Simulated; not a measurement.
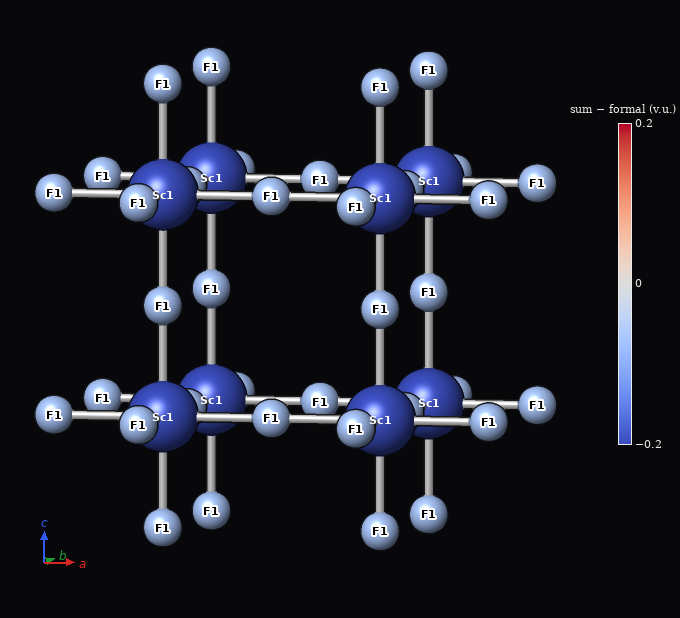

Atoms of ScF3 in space group Pm-3m coloured by their computed bond-valence sum less the size of their formal valence (view from a free direction).

Bond valence s = exp((R0 − d)/b), R0 fitted to published crystal structures with b = 0.37 Å; R0 in Å: Sc3+–F 1.748.

Source of the atomic positions: coordinates from a relaxation with the program, DFT PBE, scalar-relativistic, plane waves, PAW.

```xyz
4
Lattice="4.0625 0.0000 0.0000 0.0000 4.0625 0.0000 0.0000 0.0000 4.0625" Properties=species:S:1:pos:R:3 pbc="T T T"
Sc    0.0000    0.0000    0.0000
F     2.0312    0.0000    0.0000
F     0.0000    2.0312    0.0000
F     0.0000    0.0000    2.0312
```

Site labels: Sc1 at 0.000, 0.000, 0.000; F1 at 0.500, 0.000, 0.000.

**Which site departs most from its formal valence?**

Sc1, whose sum is 2.80 against 3: it is underbonded, its bonds being long for the ion.

**Give the sums of all sites.**

```csv
site,"x, y, z",formal valence,bond-valence sum,difference
Sc1,"0.000, 0.000, 0.000",+3,2.80,-0.20
F1,"0.500, 0.000, 0.000",−1,0.93,-0.07
```

**Is the structure strained by this measure?**

The global instability index (root mean square of the differences over all atoms) is 0.11 v.u.: moderate strain, common in real structures. Cells relaxed with PBE tend to have slightly long bonds, which would lower such sums; a cell held at other lengths needn't follow.

Time and hardware: a run of the PBE cell relaxation behind this (4 atoms in its input) took 9.5 s of wall time on 2 threads of Arm Neoverse N1. The command was `dft run input.yaml --threads 2 --pin off --max-ram 5120MiB --backend cpu --events-out ev --progress --plain --runs-dir out`. The host was shared, and the program was a development build.
